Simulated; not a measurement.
## Geometry relaxation, with input and output: CoSi (part 1 of 2)

System: CoSi (P2₁3, 8 atoms in the cell).
Method: DFT PBE, scalar-relativistic, plane waves, PAW, no spin polarisation.

The structure derives from an entry of the Crystallography Open Database. Figures and captions count atoms from 1; the log counts them from 0 in places.

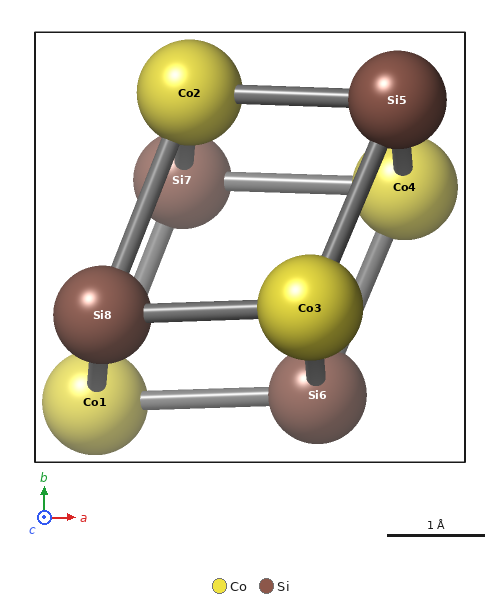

The starting structure (ball-and-stick view of the cell of the calculation, along the c axis; atoms are numbered from 1 in the order of the input).

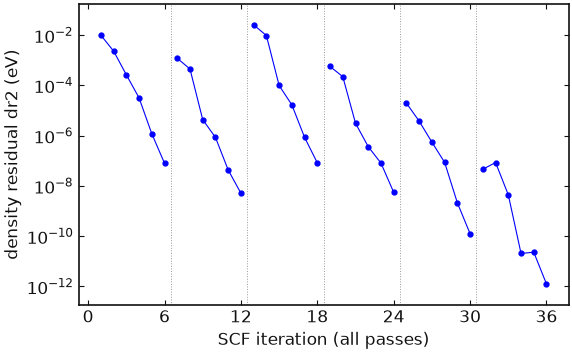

Convergence of the self-consistent field: density residual dr2 against the SCF iteration. The dotted lines part the SCF passes of the relaxation: geometry steps, rejected trials and re-solves on a re-selected basis. The 6 passes take 6 iterations each, 36 in all.

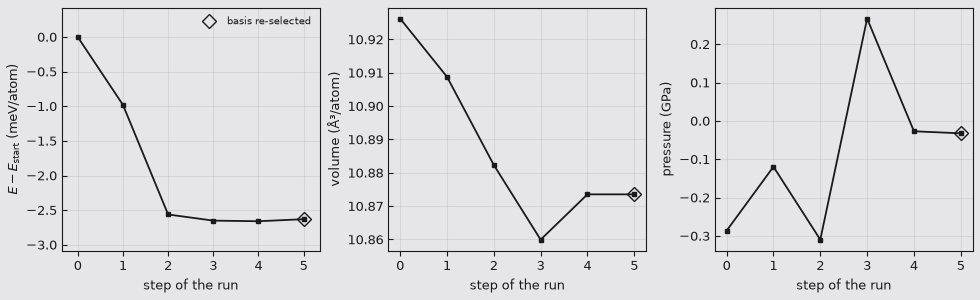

Progress of the relaxation, step by step (the first geometry is step 0 here and step 1 in the log).

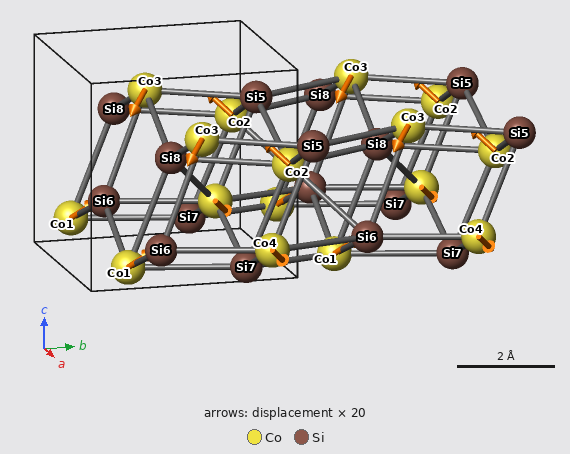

The starting structure with the displacements as orange arrows, magnified 20 times (ball-and-stick view of the cell of the calculation, repeated 2 × 2 × 1, seen slightly off an axis). The largest moves relative to the cell, 0.039 Å, are those of Co1, Co2, Co3 and Co4. Largest moves by element: Co 0.039 Å, Si 0.001 Å. Cell: a = b = c 4.438 → 4.431 Å (−0.2 %). Volume −0.5 %. Among the contacts that change: Co1–Si6 2.466 → 2.432 Å, Co1–Si5 2.283 → 2.317 Å. The space group stays P2_13 (No. 198). After 4 geometry steps the energy has fallen by 2.7 meV per atom. The largest force component goes from 0.15 to 0.00097 eV/Å. The pressure goes from −0.29 to −0.03 GPa. A last SCF at the same geometry on a re-selected plane-wave basis shifts the energy by +0.0 meV per atom. (Atoms are counted from 1 in the order of the input.)

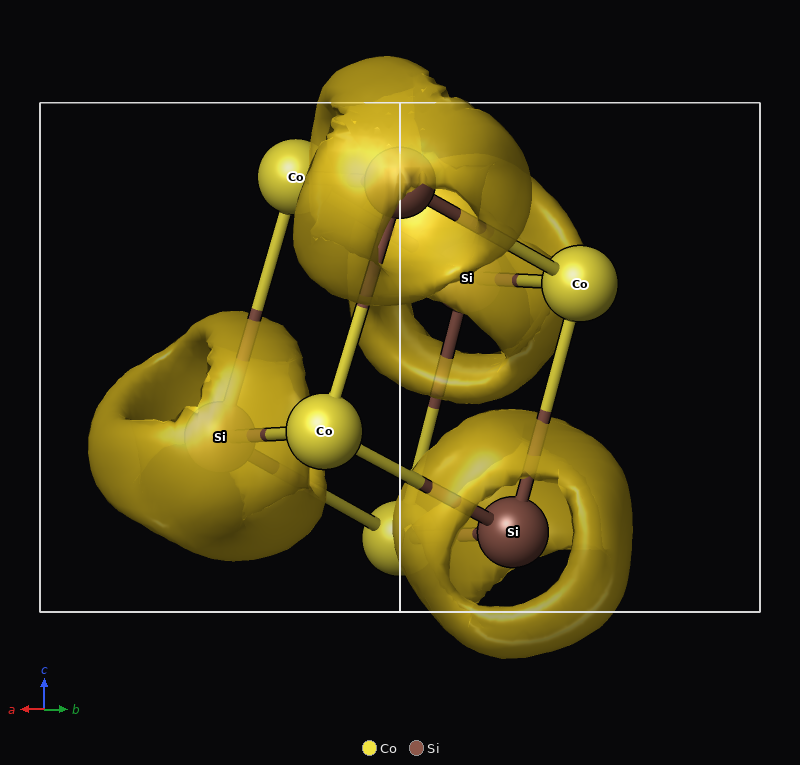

Isosurface of the ELF at 0.6 (yellow), seen along [110]. Core shells and regions of very low density are left out. Sticks mark near contacts. The outline is the cell set on symmetry axes. Along the contacts the grid gives the following. Co–Si (2.32 Å): the ELF is about 0.45 at the midpoint. Co–Si (2.43 Å): the ELF is about 0.50 at the midpoint. The plotted fields are those of the smooth pseudo-waves, so they aren't physical inside the PAW spheres.

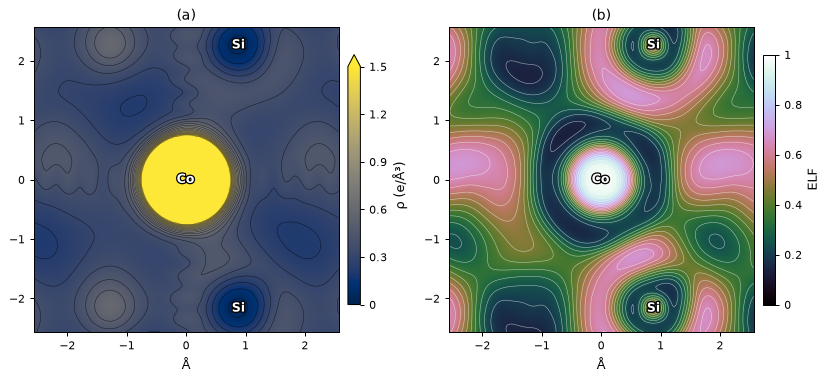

(a) valence pseudo-density; (b) ELF on the (100) plane of the conventional cell. The section cuts through Co and Si sites. Co–Si (2.34 Å): ρ at the midpoint is about 0.47 e/Å³; the ELF is about 0.45 at the midpoint. Co–Si (2.43 Å): ρ is about 0.41 e/Å³ halfway; the ELF is about 0.50 at the midpoint. Away from the nuclei the density in this plane falls to 0.21 e/Å³ at its lowest. The strong features right at Co lie inside the PAW spheres (semicore, d or f shells) and say nothing about bonding.

The input and output of the run follow.

Input file:
```yaml
crystal:
  lattice:
    - [4.438, 0.0, 0.0]
    - [0.0, 4.438, 0.0]
    - [0.0, 0.0, 4.438]
  atoms:
    - { symbol: Co, position: [0.14, 0.14, 0.14] }
    - { symbol: Co, position: [0.36, 0.86, 0.64] }
    - { symbol: Co, position: [0.64, 0.36, 0.86] }
    - { symbol: Co, position: [0.86, 0.64, 0.36] }
    - { symbol: Si, position: [0.843, 0.843, 0.843] }
    - { symbol: Si, position: [0.657, 0.157, 0.343] }
    - { symbol: Si, position: [0.343, 0.657, 0.157] }
    - { symbol: Si, position: [0.157, 0.343, 0.657] }
basis:
  ecutwfc: 420
kpoints:
  mp_grid: { grid: [8, 8, 8] }
hamiltonian:
  xc: pbe
scf:
  occupations: { method: gaussian, width: 0.1 }
output:
  forces: true
  stress: true
  eigenvalues: true
  write_density: true
  write_potential: true
  elf: true
  volumetric_format: npy
relax:
  adjacent_minimum: "off"
  f_tol: 0.005
  max_steps: 80
  cell: { stress_tol: 0.05 }
```

Launched with:
```bash
dft run input.yaml --threads 2 --pin off --max-ram 5120MiB --backend cpu --events-out ev --progress --plain --runs-dir out
```

Output:
```
Engine: dft, x86_64-unknown-linux-gnu
Pseudopotentials: kind: paw
Pseudopotential: Co, paw, valence charge 17, recommended cutoff 420 eV (normal), Co.paw
Pseudopotential: Si, paw, valence charge 4, recommended cutoff 420 eV (normal), Si.paw
Functional definition: PBE
  parameter kappa = 0.804
  parameter beta = 0.06672455060314922
  exchange = pbe_x(kappa = kappa, mu = beta*pi^2/3)
  correlation = pbe_c(beta = beta)
Crystal: 8 atoms, lattice volume = 87.410 Å³
Basis set: ecut = 420 eV, 1743 PW (Γ), exchange–correlation on 60×60×60 points (8 copies of the dense FFT grid, shifted against one another)
Bands: 51, of which v1, the nominal top of the filled ones, is band 42 counted from 1 (41 counted from 0)
Symmetry: 12 space group operations
Space group: P213 (ITA 198), of the structure as read, at distance tolerance 4.4e-5 Å
k-points: 45 of 512 (time reversal used)
Non-local potential: Co, projectors of the file, l = 0: 3, l = 1: 2, l = 2: 3, l = 3: 1
Non-local potential: Si, projectors of the file, l = 0: 2, l = 1: 2, l = 2: 2
PAW form: soft (Blöchl's): semilocal exchange-correlation on the pseudo side does not see the compensation charge
PAW one-centre angular grid: Co, 590 points (default); XC on 64 Gauss nodes
PAW one-centre angular grid: Si, 110 points (default); XC on 64 Gauss nodes
Initial density: superposition of atomic densities (neutral atoms: chi_scale 0, normalization atom), corrected by the library's trained network
Initial wavefunctions: pseudopotential atomic-orbital guess
Functional: x = pbe(κ = 0.804, μ = 0.2195149727645171), c = pbe(β = 0.06672455060314922)
SCF iter   1: F=—  HF=-23052.676184 eV  |F-HF|=—  |Δ(HF+E_count)|=         —  Δρ=7.40e-3  dr2=9.95e-3  ethr=1.77e-3  ⟨swp⟩=6.9  Hψ=8975  notcnv=0  defer=8
preconditioner: auto → Resta (q_TF=auto, 2.710 Å⁻¹)  ε∞=19.5  [insulator: Δε(μ)=0.136 eV  Ē_g=6.664 eV  σ=0.100 eV  W_gap=0.51  n_scr=26 (ndim 8)  ℏωp=28.6 eV  f_vac=0.000  D(μ)=1.32/eV (n_scr^D=6)  ε∞_Penn≈19.5]
SCF iter   2: F=—  HF=-23052.672621 eV  |F-HF|=—  |Δ(HF+E_count)|=   3.56e-3  Δρ=3.09e-3  dr2=2.32e-3  ethr=1.18e-5  ⟨swp⟩=2.0  Hψ=3655  notcnv=0  defer=10
SCF iter   3: F=—  HF=-23052.672296 eV  |F-HF|=—  |Δ(HF+E_count)|=   3.26e-4  Δρ=8.52e-4  dr2=2.65e-4  ethr=2.76e-6  ⟨swp⟩=2.2  Hψ=3125  notcnv=0  defer=10
SCF iter   4: F=—  HF=-23052.672310 eV  |F-HF|=—  |Δ(HF+E_count)|=   1.47e-5  Δρ=2.86e-4  dr2=3.18e-5  ethr=3.16e-7  ⟨swp⟩=2.1  Hψ=2962  notcnv=0  defer=10
SCF iter   5: F=—  HF=-23052.672216 eV  |F-HF|=—  |Δ(HF+E_count)|=   9.42e-5  Δρ=4.32e-5  dr2=1.19e-6  ethr=3.79e-8  ⟨swp⟩=2.2  Hψ=3013  notcnv=0  defer=10
SCF iter   6: F=-23052.672216 eV  HF=-23052.672216 eV  |F-HF|=3.34e-8  |Δ(HF+E_count)|=   1.79e-7  Δρ=1.10e-5  dr2=7.97e-8  ethr=1.19e-10  ⟨swp⟩=11.0  Hψ=16383  notcnv=0
SCF 1 converged in 6 iterations: F = -23052.672216 eV  dr2 = 7.97e-8
  greatest PAW one-centre occupation: 1.000 electrons in one spin orbital (limit 2), on the Co atom at site 3 (counted from 0), in its partial waves of l = 1
relax step   1: F+E_penalty+E_count = -23052.67221601 eV  Δ(F+E_penalty+E_count) = +0.000e0 eV  max|allowed force component| = 1.522e-1 eV/Å  Δτ_max = 0.0000 Å  P = -0.286 GPa  Ω = 87.410 Å³  (6 SCF iters, dr2 threshold 1.00e-7 eV, accepted)
Crystal: 8 atoms, lattice volume = 87.270 Å³
Initial density: handed on by an earlier stage of this run
Initial wavefunctions: those handed on with the density
iter 1 solved again at ethr=1.51e-6 eV; its pass at ethr=3.10e-3 eV (dr2=1.27e-3 eV) is discarded
SCF iter   1: F=—  HF=-23052.680536 eV  |F-HF|=—  |Δ(HF+E_count)|=         —  Δρ=1.24e-3  dr2=1.20e-3  ethr=1.51e-6  ⟨swp⟩=2.0  Hψ=8773  notcnv=0
preconditioner: auto → Resta (q_TF=auto, 2.711 Å⁻¹)  ε∞=19.5  [insulator: Δε(μ)=0.137 eV  Ē_g=6.672 eV  σ=0.100 eV  W_gap=0.56  n_scr=26 (ndim 8)  ℏωp=28.7 eV  f_vac=0.000  D(μ)=1.41/eV (n_scr^D=6)  ε∞_Penn≈19.5]
SCF iter   2: F=—  HF=-23052.680270 eV  |F-HF|=—  |Δ(HF+E_count)|=   2.67e-4  Δρ=7.06e-4  dr2=4.49e-4  ethr=1.43e-6  ⟨swp⟩=1.0  Hψ=2295  notcnv=0
SCF iter   3: F=—  HF=-23052.680050 eV  |F-HF|=—  |Δ(HF+E_count)|=   2.20e-4  Δρ=7.53e-5  dr2=4.34e-6  ethr=5.34e-7  ⟨swp⟩=2.0  Hψ=3246  notcnv=0
SCF iter   4: F=—  HF=-23052.680049 eV  |F-HF|=—  |Δ(HF+E_count)|=   7.15e-7  Δρ=4.14e-5  dr2=8.52e-7  ethr=5.16e-9  ⟨swp⟩=2.1  Hψ=3745  notcnv=0
iter 5 did not close the SCF: its close was put off for the readings that it lacked (scf_convergence_deferred on its scf_iter line)
SCF iter   5: F=-23052.680049 eV  HF=-23052.680049 eV  |F-HF|=2.18e-8  |Δ(HF+E_count)|=   5.18e-8  Δρ=9.31e-6  dr2=4.32e-8  ethr=1.01e-9  ⟨swp⟩=2.3  Hψ=3385  notcnv=0
SCF iter   6: F=-23052.680049 eV  HF=-23052.680049 eV  |F-HF|=2.86e-9  |Δ(HF+E_count)|=   6.44e-9  Δρ=2.78e-6  dr2=5.09e-9  ethr=5.14e-11  ⟨swp⟩=5.2  Hψ=13506  notcnv=0
SCF 2 converged in 6 iterations: F = -23052.680049 eV  dr2 = 5.09e-9
relax step   2: F+E_penalty+E_count = -23052.68004913 eV  Δ(F+E_penalty+E_count) = -7.833e-3 eV  max|allowed force component| = 1.224e-1 eV/Å  Δτ_max = 0.0079 Å  P = -0.119 GPa  Ω = 87.270 Å³  energy of the carried Pulay correction = +8.535e-5 eV  (6 SCF iters, dr2 threshold 8.00e-7 eV, accepted)
Crystal: 8 atoms, lattice volume = 87.059 Å³
iter 1 solved again at ethr=3.01e-5 eV; its pass at ethr=3.10e-3 eV (dr2=2.53e-2 eV) is discarded
SCF iter   1: F=—  HF=-23052.702086 eV  |F-HF|=—  |Δ(HF+E_count)|=         —  Δρ=5.55e-3  dr2=2.57e-2  ethr=3.01e-5  ⟨swp⟩=1.7  Hψ=9331  notcnv=0
preconditioner: auto → Resta (q_TF=auto, 2.712 Å⁻¹)  ε∞=19.5  [insulator: Δε(μ)=0.139 eV  Ē_g=6.671 eV  σ=0.100 eV  W_gap=0.55  n_scr=26 (ndim 8)  ℏωp=28.7 eV  f_vac=0.000  D(μ)=1.34/eV (n_scr^D=6)  ε∞_Penn≈19.5]
SCF iter   2: F=—  HF=-23052.696067 eV  |F-HF|=—  |Δ(HF+E_count)|=   6.02e-3  Δρ=3.18e-3  dr2=9.65e-3  ethr=3.01e-5  ⟨swp⟩=1.0  Hψ=2295  notcnv=0
SCF iter   3: F=—  HF=-23052.692452 eV  |F-HF|=—  |Δ(HF+E_count)|=   3.61e-3  Δρ=3.65e-4  dr2=9.93e-5  ethr=1.15e-5  ⟨swp⟩=2.0  Hψ=3290  notcnv=0
SCF iter   4: F=—  HF=-23052.692716 eV  |F-HF|=—  |Δ(HF+E_count)|=   2.64e-4  Δρ=1.88e-4  dr2=1.68e-5  ethr=1.18e-7  ⟨swp⟩=2.0  Hψ=3498  notcnv=0
SCF iter   5: F=—  HF=-23052.692714 eV  |F-HF|=—  |Δ(HF+E_count)|=   1.12e-6  Δρ=3.90e-5  dr2=8.51e-7  ethr=2.00e-8  ⟨swp⟩=2.2  Hψ=3256  notcnv=0
SCF iter   6: F=-23052.692714 eV  HF=-23052.692714 eV  |F-HF|=3.96e-8  |Δ(HF+E_count)|=   1.65e-7  Δρ=1.11e-5  dr2=8.29e-8  ethr=9.52e-10  ⟨swp⟩=10.4  Hψ=15953  notcnv=0
SCF 3 converged in 6 iterations: F = -23052.692714 eV  dr2 = 8.29e-8
  greatest PAW one-centre occupation: 1.000 electrons in one spin orbital (limit 2), on the Co atom at site 1 (counted from 0), in its partial waves of l = 1
relax step   3: F+E_penalty+E_count = -23052.69271425 eV  Δ(F+E_penalty+E_count) = -1.267e-2 eV  max|allowed force component| = 2.924e-2 eV/Å  Δτ_max = 0.0349 Å  P = -0.310 GPa  Ω = 87.059 Å³  energy of the carried Pulay correction = +2.149e-4 eV  (6 SCF iters, dr2 threshold 8.00e-7 eV, accepted)
Crystal: 8 atoms, lattice volume = 86.880 Å³
iter 1 solved again at ethr=6.77e-7 eV; its pass at ethr=3.10e-3 eV (dr2=5.68e-4 eV) is discarded
SCF iter   1: F=—  HF=-23052.693366 eV  |F-HF|=—  |Δ(HF+E_count)|=         —  Δρ=7.86e-4  dr2=5.65e-4  ethr=6.77e-7  ⟨swp⟩=2.0  Hψ=9797  notcnv=0
preconditioner: auto → Resta (q_TF=auto, 2.713 Å⁻¹)  ε∞=19.4  [insulator: Δε(μ)=0.139 eV  Ē_g=6.691 eV  σ=0.100 eV  W_gap=0.56  n_scr=26 (ndim 8)  ℏωp=28.7 eV  f_vac=0.000  D(μ)=1.35/eV (n_scr^D=6)  ε∞_Penn≈19.4]
SCF iter   2: F=—  HF=-23052.693255 eV  |F-HF|=—  |Δ(HF+E_count)|=   1.11e-4  Δρ=4.54e-4  dr2=2.23e-4  ethr=6.72e-7  ⟨swp⟩=1.0  Hψ=2295  notcnv=0
SCF iter   3: F=—  HF=-23052.693425 eV  |F-HF|=—  |Δ(HF+E_count)|=   1.70e-4  Δρ=6.66e-5  dr2=3.12e-6  ethr=2.66e-7  ⟨swp⟩=2.0  Hψ=3283  notcnv=0
SCF iter   4: F=—  HF=-23052.693424 eV  |F-HF|=—  |Δ(HF+E_count)|=   1.00e-6  Δρ=2.37e-5  dr2=3.64e-7  ethr=3.72e-9  ⟨swp⟩=2.0  Hψ=3470  notcnv=0
iter 5 did not close the SCF: its close was put off for the readings that it lacked (scf_convergence_deferred on its scf_iter line)
SCF iter   5: F=-23052.693424 eV  HF=-23052.693424 eV  |F-HF|=4.76e-8  |Δ(HF+E_count)|=   8.50e-9  Δρ=1.23e-5  dr2=8.08e-8  ethr=4.34e-10  ⟨swp⟩=2.8  Hψ=3997  notcnv=0
SCF iter   6: F=-23052.693424 eV  HF=-23052.693424 eV  |F-HF|=5.23e-9  |Δ(HF+E_count)|=   9.40e-9  Δρ=3.63e-6  dr2=5.54e-9  ethr=9.62e-11  ⟨swp⟩=6.3  Hψ=13550  notcnv=0
SCF 4 converged in 6 iterations: F = -23052.693424 eV  dr2 = 5.54e-9
relax step   4: F+E_penalty+E_count = -23052.69342373 eV  Δ(F+E_penalty+E_count) = -7.095e-4 eV  max|allowed force component| = 1.186e-2 eV/Å  Δτ_max = 0.0054 Å  P = +0.267 GPa  Ω = 86.880 Å³  energy of the carried Pulay correction = +3.249e-4 eV  (6 SCF iters, dr2 threshold 2.40e-7 eV, accepted)
Crystal: 8 atoms, lattice volume = 86.988 Å³
iter 1 solved again at ethr=1.96e-8 eV; its pass at ethr=3.10e-3 eV (dr2=1.64e-5 eV) is discarded
```

A run of the PBE cell relaxation behind this (8 atoms in its input) took 1.8 min (wall time) on 2 threads of Intel Xeon at 2.5 GHz (Skylake/Cascade Lake), with a peak memory of 0.48 GiB. The host was shared, so the time is rough. The program was a development build.
